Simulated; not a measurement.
Read the following structure.

```
Si Ni
1.0
     3.54200    0.00000    0.00000
     0.00000    3.54200    0.00000
     0.00000    0.00000    3.54200
Si Ni
1 3
Direct
  0.00000 0.00000 0.00000
  0.00000 0.50000 0.50000
  0.50000 0.00000 0.50000
  0.50000 0.50000 0.00000
```

Q: Say what kind of structure these coordinates give.

A: The stoichiometry is SiNi$_{3}$. Space group Pm-3m (No. 221), lattice primitive cubic. Among the common structure types it is Cu₃Au (L1₂) type. Atoms per cell: 4 (1 Si, 3 Ni). Si bonds to twelve Ni in a cuboctahedral arrangement at 2.50 Å. Around each Ni lie eight Ni and four Si in a cuboctahedral arrangement (2.50 Å to Ni, 2.50 Å to Si). The bonds build a three-dimensional framework.

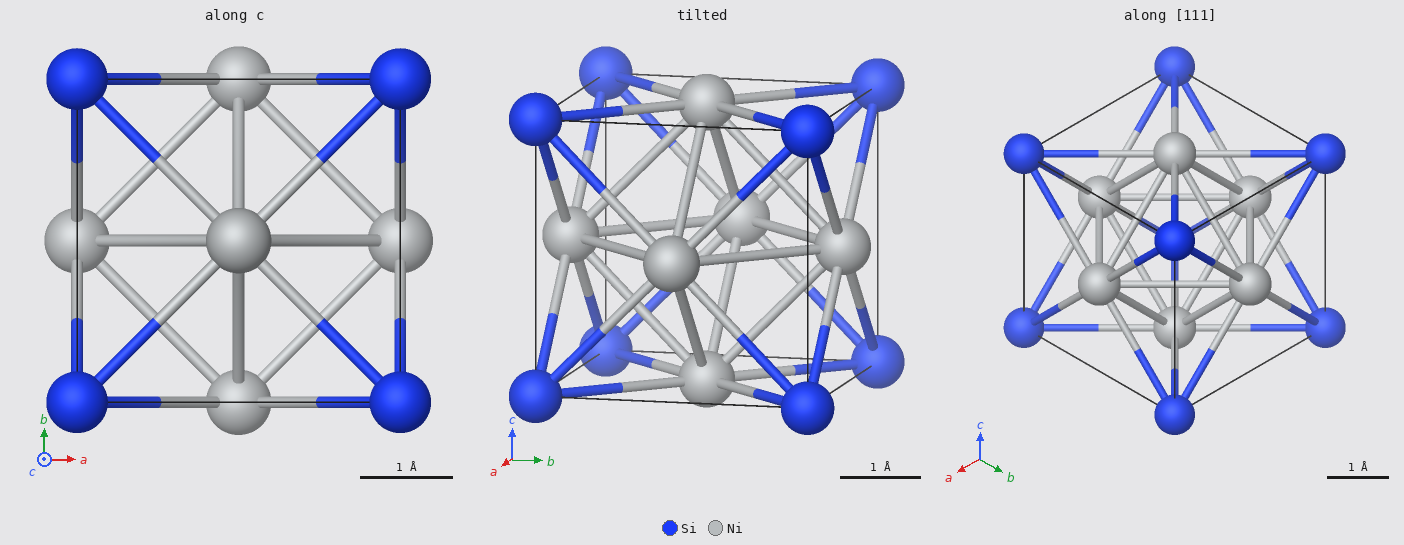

Shown here is a ball-and-stick view of the crystal, taken along the c axis, slightly off an axis and along [111]. The conventional unit cell is outlined; an atom on or near a face, edge or corner is repeated at each equivalent position.

Its origin is a structure as deposited in the Crystallography Open Database. Earlier steps of the study may have refined or changed the cell and positions. It was the input of a calculation with the program.

At this level of theory the cell isn't at rest (stretched, at -6 GPa), so its distances can differ from those at equilibrium, the more so the softer the solid.

The run behind this (4 atoms in its input) needed 3.7 s of wall time on 2 threads of Intel Xeon Platinum 8259CL (Skylake/Cascade Lake), with a peak memory of 0.39 GiB. The command was `dft run input.yaml --threads 2 --pin off --max-ram 6144MiB --backend cpu --events-out ev --progress --plain --runs-dir out`. The host was shared, so the time is rough. The program was a development build.
